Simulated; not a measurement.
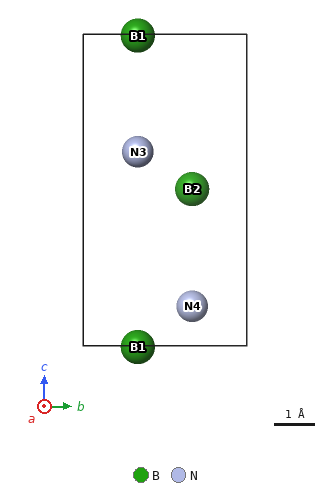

**Figure 1.** The structure as given in the input (ball-and-stick view of the cell of the calculation, along the a axis; atoms are numbered from 1 in the order of the input).

## Mending a single-point calculation on BN

System: BN (P1, 4 atoms in the cell).
Method of run A: DFT, PBE, plane waves, PAW, no spin polarisation.

The structure derives from a Materials Project entry. Some settings of this run were made unusual or wrong on purpose. Text and figures count atoms from 1; the logs count them from 0 in places.

The input, run A:
```yaml
crystal:
  lattice:
    - [4.82753476, 0.0, 0.0]
    - [-2.41376738, 4.18076774, 0.0]
    - [0.0, 0.0, 7.98324138]
  atoms:
    - { symbol: B, position: [0.6323671634, 0.3333333333, 0.9962557708] }
    - { symbol: B, position: [0.3676328366, 0.6666666667, 0.5033571198] }
    - { symbol: "N", position: [0.7033844361, 0.3333333333, 0.6233909359] }
    - { symbol: "N", position: [0.2966155639, 0.6666666667, 0.1269961735] }
basis:
  ecutwfc: 520.0
kpoints:
  mp_grid: { grid: [12, 12, 6] }
hamiltonian:
  xc: pbe
scf:
  occupations: { method: gaussian, width: 0.05 }
  max_iter: 80
output:
  forces: true
  eigenvalues: true
  stress: true
```

Command:
```bash
dft run input.yaml --threads 1 --pin off --max-ram 2048MiB --backend cpu --events-out ev --progress --plain --runs-dir out
```

Hardware: 1 thread of Intel Xeon @ 2.50GHz (Skylake/Cascade Lake), 16 GiB of memory available, shared host.

Output, shortened to warnings, some set-up lines, iterations and results (run A):
```
Basis set: ecut = 520 eV, 4283 PW (Γ), exchange–correlation on 72×72×120 points (8 copies of the dense FFT grid, shifted against one another)
Symmetry: 1 space group operations
k-points: 436 of 864 (time reversal used)
Initial density: superposition of atomic densities (neutral atoms: chi_scale 0, normalization atom), corrected by the library's trained network
[...]
SCF iter   1: F=—  HF=-1057.643527 eV  |F-HF|=—  |Δ(HF+E_count)|=         —  Δρ=4.41e-3  dr2=5.92e-2  ethr=1.77e-3  ⟨swp⟩=4.7  Hψ=23590  notcnv=0
SCF iter   2: F=—  HF=-1057.652460 eV  |F-HF|=—  |Δ(HF+E_count)|=   8.93e-3  Δρ=4.73e-3  dr2=8.09e-2  ethr=3.70e-4  ⟨swp⟩=2.0  Hψ=10310  notcnv=0
SCF iter   3: F=—  HF=-1057.649208 eV  |F-HF|=—  |Δ(HF+E_count)|=   3.25e-3  Δρ=7.65e-4  dr2=1.53e-3  ethr=3.70e-4  ⟨swp⟩=1.8  Hψ=6540  notcnv=0
SCF iter   4: F=—  HF=-1057.649410 eV  |F-HF|=—  |Δ(HF+E_count)|=   2.01e-4  Δρ=2.98e-4  dr2=1.57e-4  ethr=9.53e-6  ⟨swp⟩=1.0  Hψ=5232  notcnv=0
SCF iter   5: F=—  HF=-1057.649411 eV  |F-HF|=—  |Δ(HF+E_count)|=   9.83e-7  Δρ=5.12e-5  dr2=3.04e-6  ethr=9.79e-7  ⟨swp⟩=2.0  Hψ=6933  notcnv=0
SCF iter   6: F=—  HF=-1057.649377 eV  |F-HF|=—  |Δ(HF+E_count)|=   3.32e-5  Δρ=1.91e-5  dr2=3.80e-7  ethr=1.90e-8  ⟨swp⟩=2.1  Hψ=7872  notcnv=0
SCF iter   7: F=-1057.649378 eV  HF=-1057.649378 eV  |F-HF|=3.96e-8  |Δ(HF+E_count)|=   2.62e-7  Δρ=7.90e-6  dr2=9.03e-8  ethr=6.25e-10  ⟨swp⟩=5.0  Hψ=22621  notcnv=0
SCF 1 converged in 7 iterations: F = -1057.649378 eV  dr2 = 9.03e-8
SCF converged after 7 iterations
Free energy (F): -1057.649378 eV
Harris-Foulkes:  -1057.649378 eV  (|F-HF|=3.96e-8)
Internal energy: -1057.645300 eV  (E = F + TS)
E sigma→0 (E₀):  -1057.647339 eV
Entropy (-TS):   -0.004078 eV (-1.019 meV/atom)
Fermi energy:    -3.332218 eV
--- Per-component energies (eV) ---
  E_band       = -118.164580
  E_kinetic    = 283.261895
  E_local      = -756.016404  (includes V_loc(G=0)·N_el)
  E_nonlocal   = 129.555279
  E_hartree    = 228.220051
  E_xc         = -158.169156
  E_vxc        = -193.449229  (∫ρ·V_xc dr)
  E_paw        = -406.681760  (= ΣΔE_a)
  E_vpaw       = -37.951465  (= ΣTr[D̂ρ^β])
  E_aug_tail   = 0.000017  (compensation charges beyond the density's cutoff)
  E_ewald      = -377.815222
  E_smearing   = -0.004078  (= −TS)
  E_closure    = 0.000000  (closes the sum)
  Σ components = -1057.649378   (vs F -1057.649378, Δ=0.00e0)
--- Forces (eV/Å), atoms counted from 1 ---
  atom   1  B      0.09133042    -0.00485043     0.15939143
  atom   2  B     -0.08516594     0.00507052     0.14233874
  atom   3  N     -0.13628485    -0.00375522    -0.09147999
  atom   4  N      0.13010526     0.00354181    -0.21026507
  max |Σ_I F_I| component: 1.51e-5 eV/Å
--- Stress (GPa, compression-positive) ---
       -8.398499       0.073533       0.024389
        0.073533      -8.317407       0.000407
        0.024389       0.000406      -7.853723
  P = ⅓ Tr σ = -8.1899 GPa (-81.899 kbar)
```

> What should be changed in this input?

The input was spoiled on purpose: a lattice typed in bohr (`crystal.lattice`). Numbers in bohr are read as ångström, so the cell is 1.89 times too large and the atoms hardly bond. The program still converged; that alone doesn't make its numbers results for the intended system.

A run of the same system that converges differs from this input as follows (lines with − go, lines with + come):
```diff
-    - [4.82753476, 0.0, 0.0]
-    - [-2.41376738, 4.18076774, 0.0]
-    - [0.0, 0.0, 7.98324138]
+    - [2.5546214127, 0.0, 0.0]
+    - [-1.2773107064, 2.2123670404, 0.0]
+    - [0.0, 0.0, 4.22454946]
-  max_iter: 80
```

Output, shortened to warnings, some set-up lines, iterations and results (run B):
```
Basis set: ecut = 520 eV, 651 PW (Γ), exchange–correlation on 40×40×64 points (8 copies of the dense FFT grid, shifted against one another)
Symmetry: 1 space group operations
k-points: 436 of 864 (time reversal used)
Initial density: superposition of atomic densities (neutral atoms: chi_scale 0, normalization atom), corrected by the library's trained network
[...]
SCF iter   1: F=—  HF=-1084.312186 eV  |F-HF|=—  |Δ(HF+E_count)|=         —  Δρ=3.25e-3  dr2=1.25e-3  ethr=1.77e-3  ⟨swp⟩=5.7  Hψ=28577  notcnv=0
SCF iter   2: F=—  HF=-1084.312401 eV  |F-HF|=—  |Δ(HF+E_count)|=   2.15e-4  Δρ=1.27e-3  dr2=1.62e-4  ethr=7.80e-6  ⟨swp⟩=2.3  Hψ=11953  notcnv=0
SCF iter   3: F=—  HF=-1084.312510 eV  |F-HF|=—  |Δ(HF+E_count)|=   1.09e-4  Δρ=6.48e-4  dr2=2.72e-5  ethr=1.01e-6  ⟨swp⟩=2.3  Hψ=7987  notcnv=0
SCF iter   4: F=—  HF=-1084.312599 eV  |F-HF|=—  |Δ(HF+E_count)|=   8.95e-5  Δρ=3.17e-4  dr2=1.11e-5  ethr=1.70e-7  ⟨swp⟩=2.0  Hψ=7875  notcnv=0
SCF iter   5: F=—  HF=-1084.312607 eV  |F-HF|=—  |Δ(HF+E_count)|=   7.77e-6  Δρ=7.94e-5  dr2=3.92e-7  ethr=6.95e-8  ⟨swp⟩=2.0  Hψ=7798  notcnv=0
SCF iter   6: F=-1084.312608 eV  HF=-1084.312608 eV  |F-HF|=3.47e-8  |Δ(HF+E_count)|=   1.09e-6  Δρ=1.49e-5  dr2=1.47e-8  ethr=6.25e-10  ⟨swp⟩=5.0  Hψ=24485  notcnv=0
SCF 1 converged in 6 iterations: F = -1084.312608 eV  dr2 = 1.47e-8
SCF converged after 6 iterations
Free energy (F): -1084.312608 eV
Harris-Foulkes:  -1084.312608 eV  (|F-HF|=3.47e-8)
Internal energy: -1084.312608 eV  (E = F + TS)
E sigma→0 (E₀):  -1084.312608 eV
Fermi energy:    13.757482 eV
--- Per-component energies (eV) ---
  E_band       = 51.449474
  E_kinetic    = 369.602643
  E_local      = -353.142952  (includes V_loc(G=0)·N_el)
  E_nonlocal   = 113.295218
  E_hartree    = 99.219033
  E_xc         = -186.509671
  E_vxc        = -231.963616  (∫ρ·V_xc dr)
  E_paw        = -412.809610  (= ΣΔE_a)
  E_vpaw       = -44.779801  (= ΣTr[D̂ρ^β])
  E_aug_tail   = 0.000018  (compensation charges beyond the density's cutoff)
  E_ewald      = -713.967287
  E_smearing   = -0.000000  (= −TS)
  E_closure    = -0.000000  (closes the sum)
  Σ components = -1084.312608   (vs F -1084.312608, Δ=0.00e0)
--- Forces (eV/Å), atoms counted from 1 ---
  atom   1  B      0.77649618    -0.03784009     0.74185658
  atom   2  B     -0.75557736     0.03771803    -0.69913308
  atom   3  N     -1.09583728    -0.04705767     0.46537975
  atom   4  N      1.07491756     0.04717998    -0.50809384
  max |Σ_I F_I| component: 9.41e-6 eV/Å
--- Stress (GPa, compression-positive) ---
       -1.935401       3.259336      -0.300950
        3.259364       0.637023      -0.028391
       -0.300947      -0.028387       0.662553
  P = ⅓ Tr σ = -0.2119 GPa (-2.119 kbar)
```

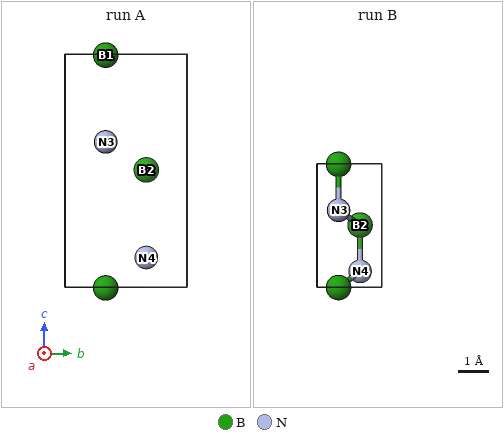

**Figure 2.** The two input geometries at one scale (ball-and-stick view of the cell of the calculation, along the a axis). No atom moves by more than 0.005 Å relative to the cell. The volume changes by −85.2 %, with a = b 4.828 → 2.555 Å (−47.1 %), c 7.983 → 4.225 Å (−47.1 %). Among the contacts that change: B2–N4 3.024 → 1.600 Å, B1–N3 2.996 → 1.586 Å, B1–N4 2.986 → 1.580 Å, B2–N3 2.957 → 1.565 Å.

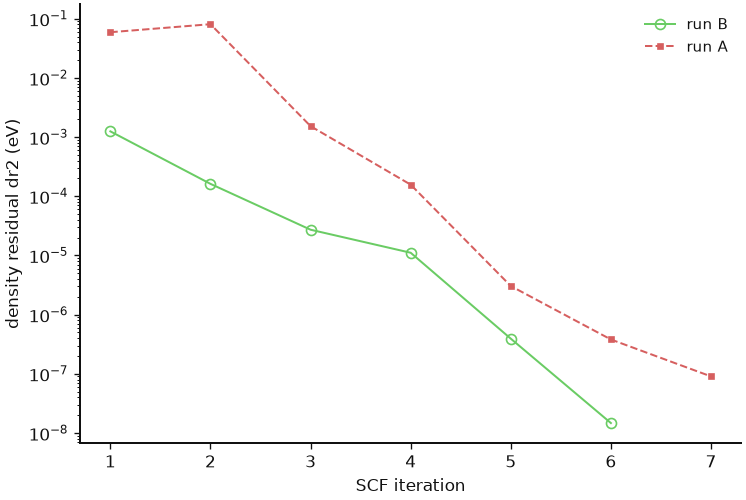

**Figure 3.** Convergence of the two runs: density residual dr2 against the SCF iteration. Run B takes 6 iterations in all, and run A takes 7.

The two runs side by side:

| quantity | run A | run B |
| --- | --- | --- |
| outcome | converged | converged |
| free energy per atom (eV) | −264.4123 | −271.0782 |
| energy per atom, smearing taken to zero (eV) | −264.4118 | −271.0782 |
| gap on the mesh (eV) | 0.00 | 5.02 |
| pressure (GPa) | −8.19 | −0.21 |
| volume per atom (Å³) | 40.28 | 5.97 |
| largest force (eV/Å) | 0.247 | 1.191 |
| SCF iterations | 7 | 6 |
| irreducible k-points | 436 | 436 |
| plane waves at Γ | 4283 | 651 |
| wall time (shared host) | 70 s | 14 s |

With the same functional and potentials, run B lies 6665.8 meV per atom lower. A gap of 5.02 eV opens on the mesh, where run A has none. The pressure goes from −8.19 to −0.21 GPa. The largest force goes from 0.247 to 1.191 eV/Å. The volume per atom goes from 40.28 to 5.97 Å³. The SCF takes 6 iterations against 7. The plane waves at Γ go from 4283 to 651. On the same kind of shared host run B took about 0.2 times as long.
